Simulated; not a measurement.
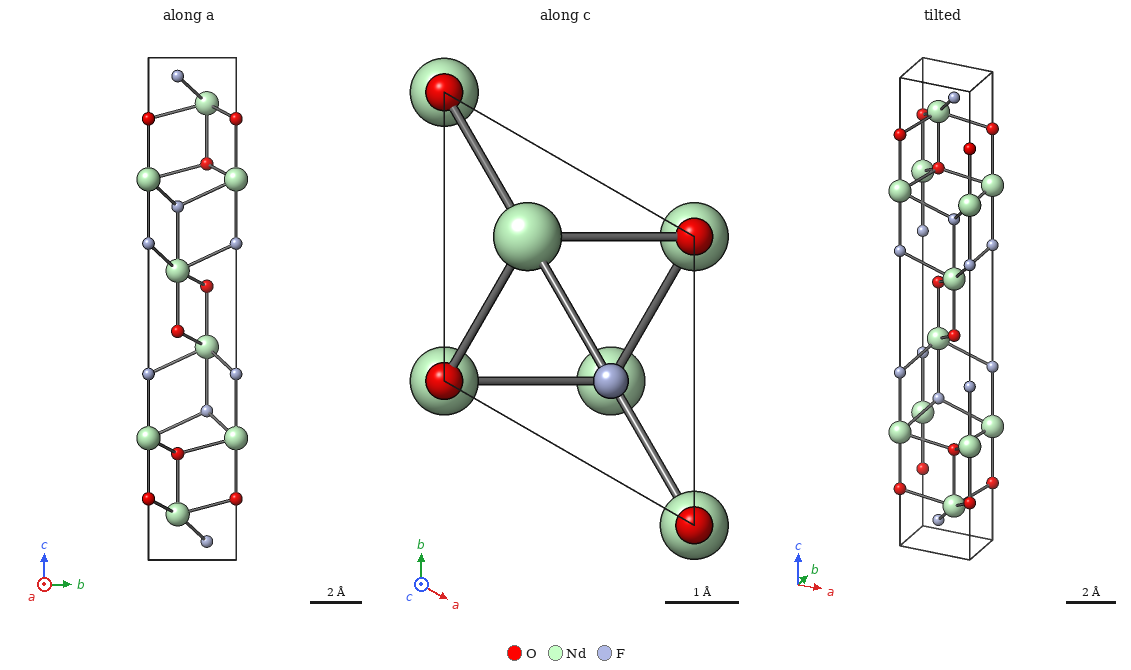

Crystal structure, ball-and-stick style, seen along the a axis, along the c axis and slightly off an axis. Lines trace the edges of the conventional unit cell.

Q: Count the atoms and give the formula.

A: NdOF. The cell holds 6 Nd, 6 O, 6 F, counting shared atoms by their share.

Q: Describe the coordination of F.

A: Each F has four Nd in a distorted tetrahedral arrangement at about 2.5 Å.

Q: How do the bonded atoms link up through the crystal?

A: The bonds build a three-dimensional framework.

The model is a structure as deposited in the Crystallography Open Database, scaled to 104.5 % of the listed volume; its atoms and cell weren't optimised. It was run through an electronic-structure code as a DFT input.

Timing: the run behind this (6 atoms in its input) took 1.9 min (wall time) on one thread (processor not recorded). The program was a development build.
